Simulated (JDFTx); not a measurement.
# Ti2SnC (P6_3/mmc) in JDFTx: reference runs

Aim: a first look at Ti2SnC with PBEsol, on the cell as given.

All numbers are computed with JDFTx 1.7.0 (patched build); they aren't measurements. Logs are shortened: lines on timing, memory, paths and dates and some standing lists are left out, and cuts for length are marked. The log counts tension as positive stress, the text compression.

## 1. Starting point

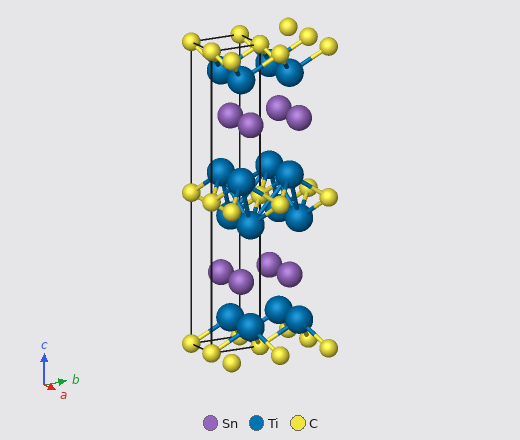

The structure, seen slightly off an axis (tin purple, titanium blue, carbon yellow).

The cell comes from a database or a generator and needn't be the stable form of this composition.

## 2. Single point, PBEsol

Contents of Ti2SnC.in:

```
lattice \
    5.9907587698    -2.9953793849     0.0000000000 \
    0.0000000000     5.1881492826     0.0000000000 \
    0.0000000000     0.0000000000    25.8801811904
coords-type Lattice
ion Sn     0.6666666667     0.3333333333     0.2500000000 1
ion Sn     0.3333333333     0.6666666667     0.7500000000 1
ion Ti     0.6666666667     0.3333333333     0.9186563400 1
ion Ti     0.6666666667     0.3333333333     0.5813436600 1
ion Ti     0.3333333333     0.6666666667     0.4186563400 1
ion Ti     0.3333333333     0.6666666667     0.0813436600 1
ion C      0.0000000000     0.0000000000     0.5000000000 1
ion C      0.0000000000     0.0000000000     0.0000000000 1

ion-species pseudo/Sn.upf
ion-species pseudo/Ti.upf
ion-species pseudo/C.upf
elec-cutoff 42 336
elec-ex-corr gga-PBEsol
kpoint-folding 10 10 2
elec-smearing Fermi 0.0018374661
elec-n-bands 53
electronic-SCF nIterations 100 energyDiffThreshold 1e-09
electronic-minimize nIterations 30 energyDiffThreshold 1e-7
converge-empty-states yes
forces-output-coords Cartesian

dump-name run.$VAR
dump End Ecomponents EigStats BandEigs Kpoints Forces Stress
```

Potentials or basis: PseudoDojo-SR-PBEsol-0.4.1-standard with smoothed tails.

Run with:

```
$ jdftx -c 1 -i Ti2SnC.in -o Ti2SnC.out
```

The log of the run:

```text
*************** JDFTx 1.7.0 (patched build) ***************

Input parsed successfully to the following command list (including defaults):
[... the input with its defaults ...]

---------- Setting up symmetries ----------

Found 24 point-group symmetries of the bravais lattice
Found 24 space-group symmetries with basis
Applied RMS atom displacement 2.99538e-10 bohrs to make symmetries exact.

---------- Initializing the Grid ----------
R =
[      5.99076     -2.99538            0  ]
[            0      5.18815            0  ]
[            0            0      25.8802  ]
unit cell volume = 804.381
G =
[    1.04881   0.605532         -0  ]
[          0    1.21106          0  ]
[          0         -0    0.24278  ]
Minimum fftbox size, Smin = [  52  52  216  ]
Chosen fftbox size, S = [  54  54  216  ]

---------- Initializing tighter grid for wavefunction operations ----------
R =
[      5.99076     -2.99538            0  ]
[            0      5.18815            0  ]
[            0            0      25.8802  ]
unit cell volume = 804.381
G =
[    1.04881   0.605532         -0  ]
[          0    1.21106          0  ]
[          0         -0    0.24278  ]
Minimum fftbox size, Smin = [  36  36  152  ]
Chosen fftbox size, S = [  36  36  160  ]

---------- Exchange Correlation functional ----------
Initalized PBEsol GGA exchange.
Initalized PBEsol GGA correlation.

---------- Setting up pseudopotentials ----------
Width of ionic core gaussian charges (only for fluid interactions / plotting) set to 0

Reading pseudopotential file 'pseudo/Sn.upf':
  'Sn' pseudopotential, 'PBESOL' functional
  Generated using ONCVPSP code by D. R. Hamann
  14 valence electrons, 3 orbitals, 6 projectors, 1001 radial grid points, with lMax = 2
    4D    l: 2   occupation: 10.0   eigenvalue: -0.947846
    5S    l: 0   occupation:  2.0   eigenvalue: -0.389375
    5P    l: 1   occupation:  2.0   eigenvalue: -0.136297
  Core radius for overlap checks: 2.33 bohrs.

Reading pseudopotential file 'pseudo/Ti.upf':
  'Ti' pseudopotential, 'PBESOL' functional
  Generated using ONCVPSP code by D. R. Hamann
  12 valence electrons, 4 orbitals, 6 projectors, 1001 radial grid points, with lMax = 2
    3S    l: 0   occupation:  2.0   eigenvalue: -2.295026
    3P    l: 1   occupation:  6.0   eigenvalue: -1.424955
    3D    l: 2   occupation:  2.0   eigenvalue: -0.157121
    4S    l: 0   occupation:  2.0   eigenvalue: -0.164537
  Core radius for overlap checks: 1.61 bohrs.

Reading pseudopotential file 'pseudo/C.upf':
  'C' pseudopotential, 'PBESOL' functional
  Generated using ONCVPSP code by D. R. Hamann
  4 valence electrons, 2 orbitals, 4 projectors, 1001 radial grid points, with lMax = 1
    2S    l: 0   occupation:  2.0   eigenvalue: -0.501565
    2P    l: 1   occupation:  2.0   eigenvalue: -0.192331
  Core radius for overlap checks: 1.21 bohrs.

Initialized 3 species with 8 total atoms.

Folded 1 k-points by 10x10x2 to 200 k-points.

---------- Setting up k-points, bands, fillings ----------
Reduced to 28 k-points under symmetry.
Computing the number of bands and number of electrons
Calculating initial fillings.
nElectrons:  84.000000   nBands: 53   nStates: 28

----- Setting up reduced wavefunction bases (one per k-point) -----
average nbasis = 10459.235 , ideal nbasis = 10457.540

---------- Setting up ewald sum ----------
Optimum gaussian width for ewald sums = 2.623507 bohr.
Real space sum over 845 unit cells with max indices [  6  6  2  ]
Reciprocal space sum over 3993 terms with max indices [  5  5  16  ]

---------- Allocating electronic variables ----------
Initializing wave functions:  linear combination of atomic orbitals
Sn pseudo-atom occupations:   s ( 2 )  p ( 2 )  d ( 10 )
Ti pseudo-atom occupations:   s ( 2 2 )  p ( 6 )  d ( 2 )
C pseudo-atom occupations:   s ( 2 )  p ( 2 )
	FillingsUpdate:  mu: +0.658099292  nElectrons: 84.000000
LCAOMinimize: Iter:   0  F: -379.1168109538207318  |grad|_K:  7.799e-03  alpha:  1.000e+00
	FillingsUpdate:  mu: +0.525586984  nElectrons: 84.000000
LCAOMinimize: Iter:   1  F: -379.9708983428997726  |grad|_K:  1.576e-03  alpha:  2.177e-01  linmin: -8.900e-03  cgtest: -2.016e-01
	FillingsUpdate:  mu: +0.560729627  nElectrons: 84.000000
[... 12 lines of inner loops ...]
LCAOMinimize: Iter:   8  F: -380.0082720873798507  |grad|_K:  4.528e-07  alpha:  2.669e-01  linmin:  3.203e-05  cgtest:  4.407e-04
	FillingsUpdate:  mu: +0.564739717  nElectrons: 84.000000
LCAOMinimize: Iter:   9  F: -380.0082720946231234  |grad|_K:  2.973e-07  alpha:  5.618e-01  linmin: -3.699e-04  cgtest:  2.367e-03
LCAOMinimize: Converged (|Delta F|<1.000000e-06 for 2 iters).

-------- Electronic minimization -----------
Will mix electronic density at each iteration.
	FillingsUpdate:  mu: +0.564739717  nElectrons: 84.000000
	FillingsUpdate:  mu: +0.549383686  nElectrons: 84.000000
SCF: Cycle:  0   F: -380.223788307352891   dF: -2.155e-01   |Residual|: 1.997e-01   |deigs|: 7.203e-03
	FillingsUpdate:  mu: +0.537444676  nElectrons: 84.000000
SCF: Cycle:  1   F: -380.243874955105753   dF: -2.009e-02   |Residual|: 9.117e-02   |deigs|: 1.939e-02
	FillingsUpdate:  mu: +0.528977865  nElectrons: 84.000000
SCF: Cycle:  2   F: -380.250502755465732   dF: -6.628e-03   |Residual|: 2.741e-02   |deigs|: 1.568e-02
	FillingsUpdate:  mu: +0.531662021  nElectrons: 84.000000
SCF: Cycle:  3   F: -380.251650084797461   dF: -1.147e-03   |Residual|: 1.611e-02   |deigs|: 4.369e-03
	FillingsUpdate:  mu: +0.530176763  nElectrons: 84.000000
SCF: Cycle:  4   F: -380.252039954156601   dF: -3.899e-04   |Residual|: 3.750e-03   |deigs|: 2.193e-03
	FillingsUpdate:  mu: +0.529554986  nElectrons: 84.000000
SCF: Cycle:  5   F: -380.252142555618889   dF: -1.026e-04   |Residual|: 4.325e-03   |deigs|: 9.345e-04
	FillingsUpdate:  mu: +0.529966012  nElectrons: 84.000000
SCF: Cycle:  6   F: -380.252191048104180   dF: -4.849e-05   |Residual|: 5.821e-04   |deigs|: 6.840e-04
	FillingsUpdate:  mu: +0.529929173  nElectrons: 84.000000
SCF: Cycle:  7   F: -380.252212570751965   dF: -2.152e-05   |Residual|: 3.997e-04   |deigs|: 6.513e-05
	FillingsUpdate:  mu: +0.529910684  nElectrons: 84.000000
SCF: Cycle:  8   F: -380.252228019042775   dF: -1.545e-05   |Residual|: 2.236e-04   |deigs|: 4.924e-05
	FillingsUpdate:  mu: +0.529888162  nElectrons: 84.000000
SCF: Cycle:  9   F: -380.252238697622602   dF: -1.068e-05   |Residual|: 2.076e-04   |deigs|: 3.549e-05
	FillingsUpdate:  mu: +0.529871943  nElectrons: 84.000000
SCF: Cycle: 10   F: -380.252245002244933   dF: -6.305e-06   |Residual|: 7.463e-05   |deigs|: 3.054e-05
	FillingsUpdate:  mu: +0.529874370  nElectrons: 84.000000
SCF: Cycle: 11   F: -380.252249763086525   dF: -4.761e-06   |Residual|: 1.825e-04   |deigs|: 1.052e-05
	FillingsUpdate:  mu: +0.529874879  nElectrons: 84.000000
SCF: Cycle: 12   F: -380.252253155254323   dF: -3.392e-06   |Residual|: 2.848e-04   |deigs|: 9.583e-06
	FillingsUpdate:  mu: +0.529873846  nElectrons: 84.000000
SCF: Cycle: 13   F: -380.252255630648904   dF: -2.475e-06   |Residual|: 3.370e-04   |deigs|: 1.184e-05
	FillingsUpdate:  mu: +0.529874780  nElectrons: 84.000000
SCF: Cycle: 14   F: -380.252257284339407   dF: -1.654e-06   |Residual|: 4.160e-04   |deigs|: 1.175e-05
	FillingsUpdate:  mu: +0.529873079  nElectrons: 84.000000
SCF: Cycle: 15   F: -380.252258544717847   dF: -1.260e-06   |Residual|: 4.474e-04   |deigs|: 1.099e-05
	FillingsUpdate:  mu: +0.529875121  nElectrons: 84.000000
SCF: Cycle: 16   F: -380.252259389008543   dF: -8.443e-07   |Residual|: 5.119e-04   |deigs|: 8.702e-06
	FillingsUpdate:  mu: +0.529875520  nElectrons: 84.000000
SCF: Cycle: 17   F: -380.252259889216532   dF: -5.002e-07   |Residual|: 5.486e-04   |deigs|: 7.705e-06
	FillingsUpdate:  mu: +0.529880900  nElectrons: 84.000000
SCF: Cycle: 18   F: -380.252259934300923   dF: -4.508e-08   |Residual|: 6.513e-04   |deigs|: 1.739e-05
	FillingsUpdate:  mu: +0.529883016  nElectrons: 84.000000
SCF: Cycle: 19   F: -380.252260027917771   dF: -9.362e-08   |Residual|: 7.025e-04   |deigs|: 1.159e-05
	FillingsUpdate:  mu: +0.529880562  nElectrons: 84.000000
[... 7 lines left out ...]
	FillingsUpdate:  mu: +0.529855387  nElectrons: 84.000000
SCF: Cycle: 24   F: -380.252261586927830   dF: -7.922e-08   |Residual|: 4.212e-04   |deigs|: 7.711e-06
	FillingsUpdate:  mu: +0.529850232  nElectrons: 84.000000
SCF: Cycle: 25   F: -380.252261764112234   dF: -1.772e-07   |Residual|: 3.869e-04   |deigs|: 1.324e-05
	FillingsUpdate:  mu: +0.529841897  nElectrons: 84.000000
SCF: Cycle: 26   F: -380.252261965622210   dF: -2.015e-07   |Residual|: 1.440e-04   |deigs|: 1.882e-05
	FillingsUpdate:  mu: +0.529844741  nElectrons: 84.000000
SCF: Cycle: 27   F: -380.252261970227892   dF: -4.606e-09   |Residual|: 1.441e-04   |deigs|: 5.641e-06
	FillingsUpdate:  mu: +0.529837558  nElectrons: 84.000000
SCF: Cycle: 28   F: -380.252262039200048   dF: -6.897e-08   |Residual|: 1.902e-05   |deigs|: 1.536e-05
	FillingsUpdate:  mu: +0.529834908  nElectrons: 84.000000
SCF: Cycle: 29   F: -380.252262051004720   dF: -1.180e-08   |Residual|: 1.467e-05   |deigs|: 5.683e-06
	FillingsUpdate:  mu: +0.529835603  nElectrons: 84.000000
SCF: Cycle: 30   F: -380.252262061943782   dF: -1.094e-08   |Residual|: 1.241e-05   |deigs|: 5.058e-06
	FillingsUpdate:  mu: +0.529836461  nElectrons: 84.000000
SCF: Cycle: 31   F: -380.252262069649419   dF: -7.706e-09   |Residual|: 1.301e-05   |deigs|: 4.668e-06
	FillingsUpdate:  mu: +0.529836710  nElectrons: 84.000000
SCF: Cycle: 32   F: -380.252262075595638   dF: -5.946e-09   |Residual|: 1.231e-05   |deigs|: 4.654e-06
	FillingsUpdate:  mu: +0.529837084  nElectrons: 84.000000
SCF: Cycle: 33   F: -380.252262080597234   dF: -5.002e-09   |Residual|: 7.943e-06   |deigs|: 5.283e-06
	FillingsUpdate:  mu: +0.529837719  nElectrons: 84.000000
SCF: Cycle: 34   F: -380.252262084189908   dF: -3.593e-09   |Residual|: 2.934e-06   |deigs|: 5.041e-06
	FillingsUpdate:  mu: +0.529837486  nElectrons: 84.000000
SCF: Cycle: 35   F: -380.252262086537598   dF: -2.348e-09   |Residual|: 3.625e-06   |deigs|: 3.171e-06
	FillingsUpdate:  mu: +0.529837358  nElectrons: 84.000000
SCF: Cycle: 36   F: -380.252262088135183   dF: -1.598e-09   |Residual|: 3.845e-06   |deigs|: 3.334e-06
	FillingsUpdate:  mu: +0.529837351  nElectrons: 84.000000
SCF: Cycle: 37   F: -380.252262089442979   dF: -1.308e-09   |Residual|: 3.854e-06   |deigs|: 3.702e-06
	FillingsUpdate:  mu: +0.529837349  nElectrons: 84.000000
SCF: Cycle: 38   F: -380.252262090360432   dF: -9.175e-10   |Residual|: 4.570e-06   |deigs|: 3.069e-06
	FillingsUpdate:  mu: +0.529837435  nElectrons: 84.000000
SCF: Cycle: 39   F: -380.252262091144189   dF: -7.838e-10   |Residual|: 5.051e-06   |deigs|: 2.707e-06
SCF: Converged (|Delta E|<1.000000e-09 for 2 iters).

Setting wave functions to eigenvectors of Hamiltonian
Converging empty states (this may take a while):
EmptyStates: None of the convergence criteria satisfied.
|deigs|: 1.792e-04

# Stress tensor in Cartesian coordinates [Eh/a0^3]:
[  0.000143673            0            0  ]
[            0  0.000143673            0  ]
[            0            0  0.000102535  ]

# Ionic positions in lattice coordinates:
ion Sn   0.666666666666667   0.333333333333333   0.250000000000000 1
ion Sn   0.333333333333333   0.666666666666667   0.750000000000000 1
ion Ti   0.666666666666667   0.333333333333333   0.918656340000000 1
ion Ti   0.666666666666667   0.333333333333333   0.581343660000000 1
ion Ti   0.333333333333333   0.666666666666667   0.418656340000000 1
ion Ti   0.333333333333333   0.666666666666667   0.081343660000000 1
ion C   0.000000000000000   0.000000000000000   0.500000000000000 1
ion C   0.000000000000000   0.000000000000000   0.000000000000000 1

# Forces in Cartesian coordinates:
force Sn  -0.000000000000000  -0.000000000000000   0.000000000000000 1
force Sn   0.000000000000000   0.000000000000000   0.000000000000000 1
force Ti   0.000000000000000  -0.000000000000000   0.004328627134382 1
force Ti  -0.000000000000000  -0.000000000000000  -0.004328627134382 1
force Ti   0.000000000000000   0.000000000000000   0.004328627134383 1
force Ti  -0.000000000000000   0.000000000000000  -0.004328627134383 1
force C  -0.000000000000000  -0.000000000000000   0.000000000000000 1
force C  -0.000000000000000  -0.000000000000000  -0.000000000000000 1

# Energy components:
   Eewald =     -291.6212559966338631
       EH =       78.9745964656552530
     Eloc =     -264.1957027379585838
      Enl =      -42.6562271630971495
      Exc =      -82.6096622087334822
 Exc_core =       26.4633386466469460
       KE =      195.3937527782969426
-------------------------------------
     Etot =     -380.2511602158239157
       TS =        0.0011018753202531
-------------------------------------
        F =     -380.2522620911441891

IonicMinimize: Iter:   0  F: -380.252262091144189  |grad|_K:  1.767e-03
IonicMinimize: None of the convergence criteria satisfied after 0 iterations.

#--- Lowdin population analysis ---
# oxidation-state Sn -0.328 -0.328
# oxidation-state Ti +0.662 +0.662 +0.662 +0.662
# oxidation-state C -0.829 -0.829

Dumping 'run.eigStats' ...
	eMin: -1.556789 at state 0 ( [ +0.000000 +0.000000 +0.000000 ] spin 0 )
	HOMO: +0.529156 at state 5 ( [ +0.000000 +0.200000 +0.500000 ] spin 0 )
	mu  : +0.529837
	LUMO: +0.531775 at state 2 ( [ +0.000000 +0.100000 +0.000000 ] spin 0 )
	eMax: +0.672225 at state 13 ( [ +0.100000 +0.100000 +0.500000 ] spin 0 )
	HOMO-LUMO gap: +0.002619
	Optical gap  : +0.007327 at state 4 ( [ +0.000000 +0.200000 +0.000000 ] spin 0 )
WARNING: the last solve of the electrons (or of bands or displaced states from it) ended unconverged.
Done!
```

Wall time 29 min (1 thread of Intel Xeon at 2.70GHz, shared host); peak memory 0.93 GiB.

What came out:

* Free energy: -10347.1912 eV
* Pressure: -3.8 GPa
* Largest force: 0.223 eV/Å
* Band gap on the k mesh: none (metal or under the smearing width)
* Loewdin charges: Sn -0.33; Ti +0.66; C -0.83 e

Forces on the atoms (eV/Å):
```
Sn   0.000  0.000  0.000
Sn   0.000  0.000  0.000
Ti   0.000  0.000  0.223
Ti   0.000  0.000 -0.223
Ti   0.000  0.000  0.223
Ti   0.000  0.000 -0.223
C    0.000  0.000  0.000
C    0.000  0.000  0.000
```

Stress tensor (GPa, compression positive):
```
-4.23  0.00  0.00
 0.00 -4.23  0.00
 0.00  0.00 -3.02
```

Levels at points of the mesh, in eV from the Fermi level:
```
           k point  band 38  band 39  band 40  band 41  band 42  band 43  band 44  band 45  band 46  band 47
(0.00, 0.00, 0.00)    -2.51     0.30     0.30     0.31     0.31     0.32     0.50     1.19     1.19     1.33
(0.00, 0.00, 0.50)    -2.84     0.31     0.31     0.31     0.31     0.42     0.42     1.26     1.26     1.26
(0.00, 0.50, 0.00)    -2.78    -2.11    -2.00    -1.60    -1.57     1.09     1.21     1.50     1.89     1.90
(0.00, 0.50, 0.50)    -2.80    -2.06    -2.06    -1.58    -1.58     1.30     1.30     1.43     1.43     2.09
```

Caveat: the empty levels aren't tightly converged.
